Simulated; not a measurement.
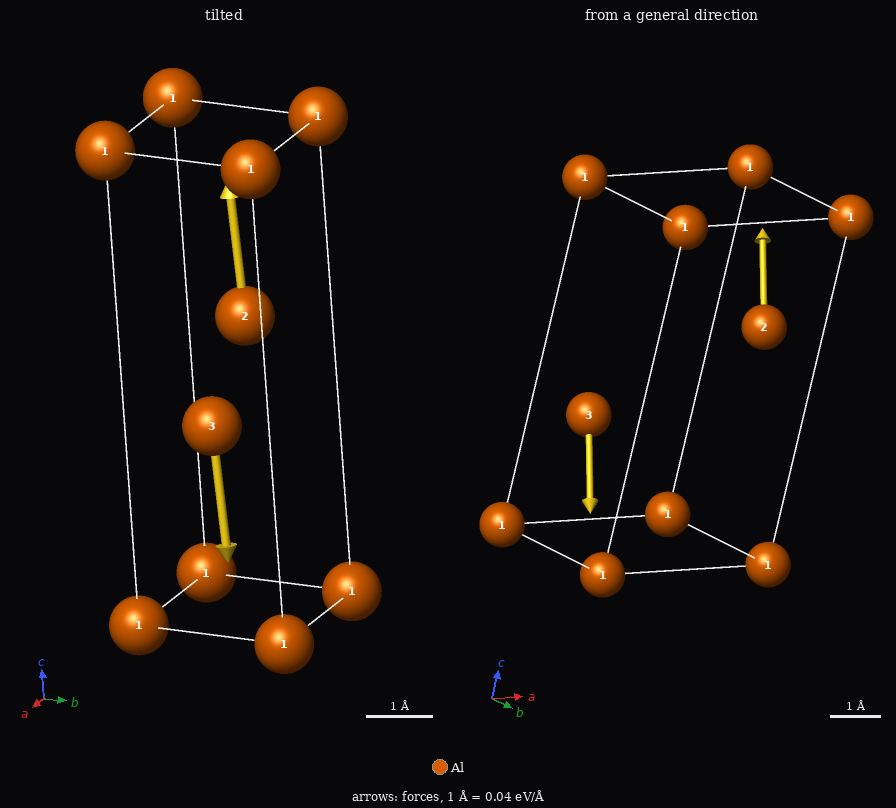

The crystal in a spheres-only representation, seen slightly off an axis and from a general direction. Thin lines show the cell (the run's own, in a reduced setting), with boundary atoms drawn in all their periodic places. The arrows are the computed forces on the atoms.

System: Al. Setup: unnamed code, DFT PBE, scalar-relativistic, plane waves, PAW; a basis cut at 420 eV, k-points about 0.15 Å⁻¹ apart, Gaussian smearing of 0.1 eV, no spin polarisation.

### Does the picture show a structure at its energy minimum?

No. The atoms still feel forces of up to about 0.069 eV/Å, above a usual threshold of 0.01 to 0.03 eV/Å.

### On which atom is the force largest?

Al2 and Al3, about 0.069 eV/Å.

Its origin is a structure listed in the Materials Project, with elements exchanged, so it need not be a known form of the compound. The cell was then strained or its atoms displaced on purpose. The program was used for an electronic-structure calculation on it.

The PBE single point behind this (3 atoms in its input) needed 12 s (wall time) on one thread (processor not recorded). The program was a development build.
